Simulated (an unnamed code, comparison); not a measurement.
System: LaNi₂Ge₂, space group I4/mmm (No. 139).

Method: density functional and related methods for the ideal system with static nuclei, beside a published experiment (unnamed code).

```csv
setting,value
measurement temperature,300 K
```

The measurement: powder XRD, Rietveld; polycrystalline, arc-melted.

Settings: LDA: 420 eV, k mesh 12×12×12, own relaxed cell; PBEsol: 420 eV, k mesh 12×12×12, own relaxed cell; r2SCAN: 500 eV, k mesh 12×12×12, own relaxed cell.

Describe the result: the lattice constant a (I4/mmm, standard setting) by several levels of theory beside the measured value. The cases: LDA; PBEsol; r2SCAN.

The measured value is 4.18586 ± 0.00004 Å. Nearest: r2SCAN. From nearest to farthest: r2SCAN 4.177 (−0.2 %); PBEsol 4.145 (−1.0 %); LDA 4.110 (−1.8 %) (values in Å). All levels lie below the measurement.

```csv
source,lattice constant (Å)
LDA,4.110
PBEsol,4.145
r2SCAN,4.177
measured,4.186
```

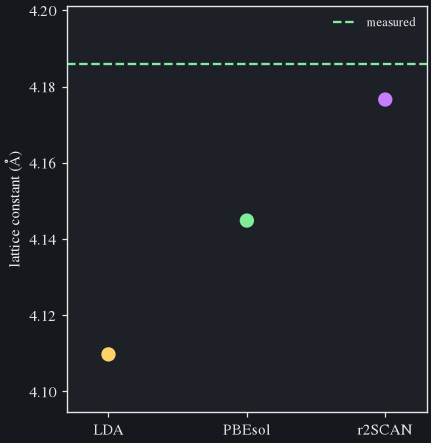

Note: about the measurement and the calculation: same lattice constant in the same I4/mmm setting; measured at 300 K against static nuclei.

Notes kept with the whole set of runs made for this paper; some concern runs or levels that aren't shown here:
- The r2SCAN run 'elastic' ended as timeout.
- Cells, moduli and phonons were computed without spin-orbit coupling.
- The runs used are flagged as follows: more bands were taken in during the run (LDA elastic on 12×12×12).
- Plain PBE (with or without D3, U or spin-orbit coupling) is not among the levels shown.

Wall-clock times with 5 atoms in the input, where recorded: r2SCAN single point, 32 s; LDA cell relaxation, 2.8 min; PBEsol cell relaxation, 3.2 min; r2SCAN cell relaxation (2 runs), 8 to 8.8 min each; LDA elastic-constant run, 52 min; PBEsol elastic-constant run, 54 min. They ran on 2 threads of various AMD EPYC and Arm Neoverse processors. Each time covers all that its run computed. The hosts were shared with other jobs. The unnamed code was a development build.
